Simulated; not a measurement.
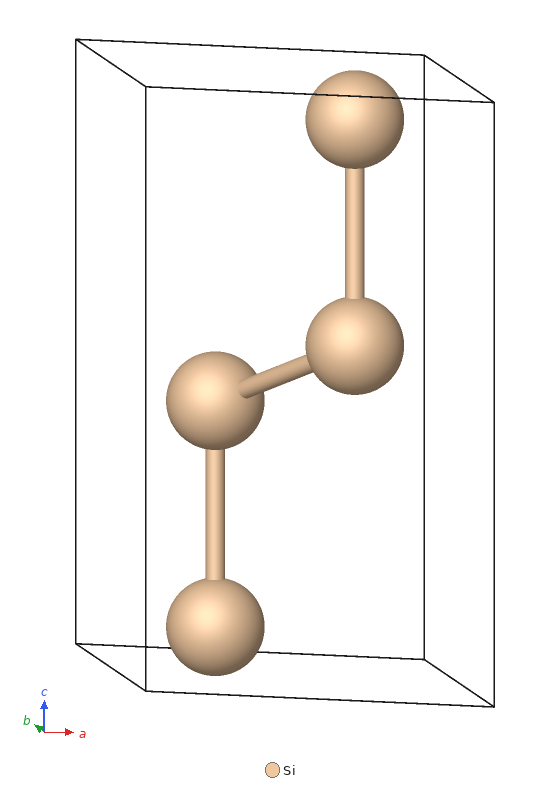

The crystal in a ball-and-stick representation, seen slightly off an axis. The wireframe shows the conventional unit cell.

Si, space group P6_3/mmc (No. 194), a = 3.80 Å, b = 3.80 Å, c = 6.29 Å, α = 90.00°, β = 90.00°, γ = 120.00°.

Computational set-up: DFT LDA, scalar-relativistic, plane waves, PAW, wavefunction cutoff 420 eV, the zone sampled with 12×12×6 points, Gaussian smearing of 0.02 eV, no spin polarisation.

Question: Is the electronic structure metallic or gapped?

Answer: A semiconductor at this level, with a gap of 0.27 eV on the k-mesh (the true edges may lie between mesh points, so the gap can be somewhat smaller).

The structure comes from a structure listed in the Materials Project. The final geometry of a relaxation with DFT LDA, scalar-relativistic, plane waves, PAW is shown.

Timing: a run of the LDA cell relaxation behind this (4 atoms in its input) took 36 s of wall time on one thread of Arm Neoverse N1. The host was shared, and the program was a development build.
